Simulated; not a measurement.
## Electronic structure of GeCl4 in real space

Input file:

```
crystal:
  lattice:
    - [9.6703327496, 0.0, 0.0143285802]
    - [0.0, 6.4415169571, 0.0]
    - [-2.1925700234, 0.0, 9.5054522706]
  atoms:
    - { symbol: Ge, position: [0.2512019465, 0.5780924284, 0.6389221735] }
    - { symbol: Ge, position: [0.7487980535, 0.0780924284, 0.8610778265] }
    - { symbol: Ge, position: [0.7487980535, 0.4219075716, 0.3610778265] }
    - { symbol: Ge, position: [0.2512019465, 0.9219075716, 0.1389221735] }
    - { symbol: Cl, position: [0.3031727914, 0.423728803, 0.4635456806] }
    - { symbol: Cl, position: [0.6968272086, 0.923728803, 0.0364543194] }
    - { symbol: Cl, position: [0.6968272086, 0.576271197, 0.5364543194] }
    - { symbol: Cl, position: [0.3031727914, 0.076271197, 0.9635456806] }
    - { symbol: Cl, position: [0.4312732826, 0.5745430522, 0.8115940144] }
    - { symbol: Cl, position: [0.5687267174, 0.0745430522, 0.6884059856] }
    - { symbol: Cl, position: [0.5687267174, 0.4254569478, 0.1884059856] }
    - { symbol: Cl, position: [0.4312732826, 0.9254569478, 0.3115940144] }
    - { symbol: Cl, position: [0.0789097121, 0.4207972394, 0.6979259138] }
    - { symbol: Cl, position: [0.9210902879, 0.9207972394, 0.8020740862] }
    - { symbol: Cl, position: [0.9210902879, 0.5792027606, 0.3020740862] }
    - { symbol: Cl, position: [0.0789097121, 0.0792027606, 0.1979259138] }
    - { symbol: Cl, position: [0.1906488692, 0.8909725851, 0.583161336] }
    - { symbol: Cl, position: [0.8093511308, 0.3909725851, 0.916838664] }
    - { symbol: Cl, position: [0.8093511308, 0.1090274149, 0.416838664] }
    - { symbol: Cl, position: [0.1906488692, 0.6090274149, 0.083161336] }
basis:
  ecutwfc: 420
kpoints:
  mp_grid: { grid: [2, 4, 2] }
hamiltonian:
  xc: pbe
  dispersion: d3bj
scf:
  occupations: { method: gaussian, width: 0.02 }
output:
  forces: true
  stress: true
  eigenvalues: true
  write_density: true
  write_potential: true
  elf: true
  volumetric_format: npy
relax:
  adjacent_minimum: "off"
  f_tol: 0.02
  max_steps: 70
  cell: { stress_tol: 0.03 }
```

Run with:

```sh
dft run input.yaml --threads 4 --pin off --max-ram 9216MiB --backend cpu --events-out ev --progress --plain --runs-dir out
```

Below, planes, directions and counts refer to the conventional cell (a = 9.69 Å, b = 6.47 Å, c = 9.77 Å, α = 90.00°, β = 102.49°, γ = 90.00°).

The fields are those of the relaxed geometry.

Space group P2₁/c.

All numbers below come from DFT PBE+D3(BJ), scalar-relativistic, plane waves, PAW.

The density is the valence pseudo-density of a PAW calculation; it isn't the true density close to the nuclei.

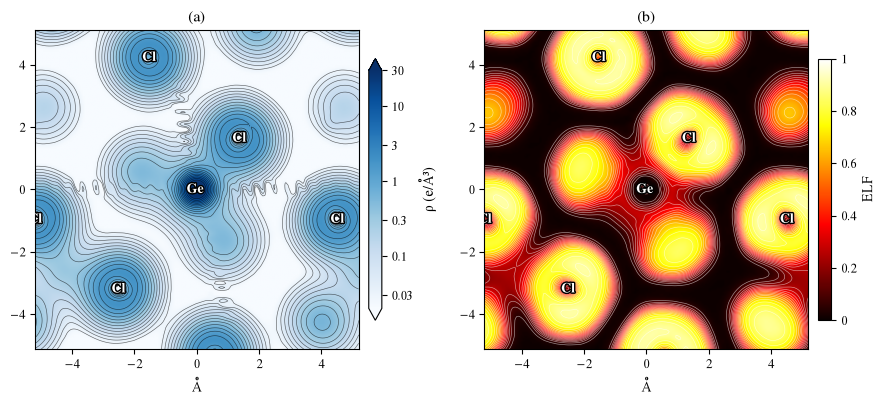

Figure 1. (a) valence electron density; (b) ELF on the (010) plane of the conventional cell.

Q: What do the fields say about this system?

A: The plane passes through Ge and Cl nuclei. Ge–Cl (2.14 Å): ρ at the midpoint is about 0.82 e/Å³; the ELF peaks at about 0.80 in the valence shell of Cl, 0.8 Å from its nucleus, and is about 0.70 at the midpoint. The density dies away to nearly zero in the voids. The ELF also peaks beside Cl, away from the bonds: lone-pair regions.

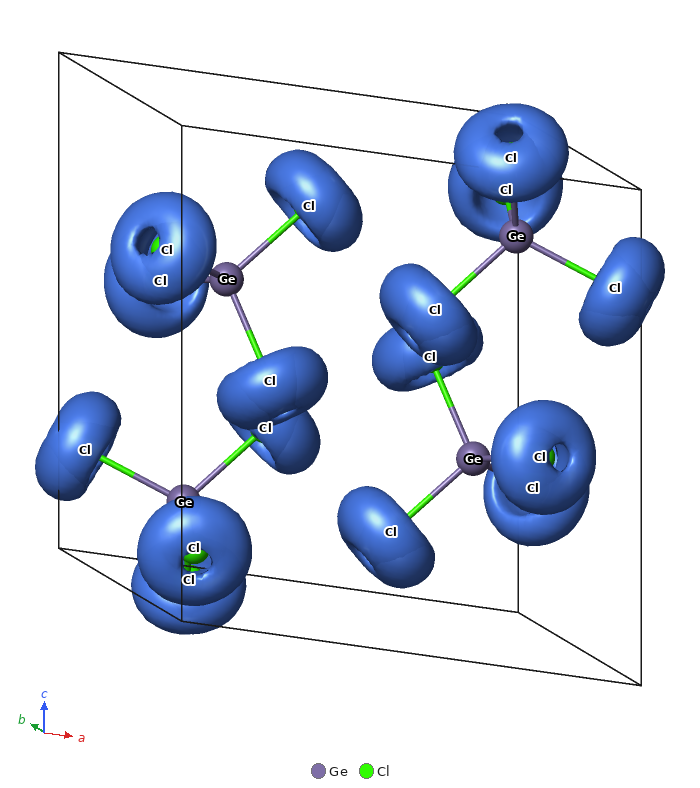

Figure 2. Isosurface of the electron localisation function at 0.85 (blue), seen slightly off an axis. Core shells and regions of very low density are left out. Sticks mark near contacts.

Q: Identify the bonds, lone pairs and shells in this picture.

A: The ELF exceeds this value in 16 regions wrapped around Cl (the valence shell of each), counted in one cell of 20 atoms. Regions shared between cells count once. Along the contacts the grid gives the following. Ge–Cl (2.13 Å): the ELF peaks at about 0.80 in the valence shell of Cl, 0.9 Å from its nucleus, and is about 0.70 at the midpoint.

Q: Does the calculation give a band gap?

A: It is gapped, with a Kohn–Sham gap of 3.9 eV at the computed k-points, an upper bound to the gap of this method.

The PBE+D3(BJ) cell relaxation behind this (20 atoms in its input) took 55 s of wall time on 4 threads of Intel Xeon 6975P-C (Granite Rapids), with a peak memory of 1.8 GiB. The host was shared, so the time is rough. The program was a development build.
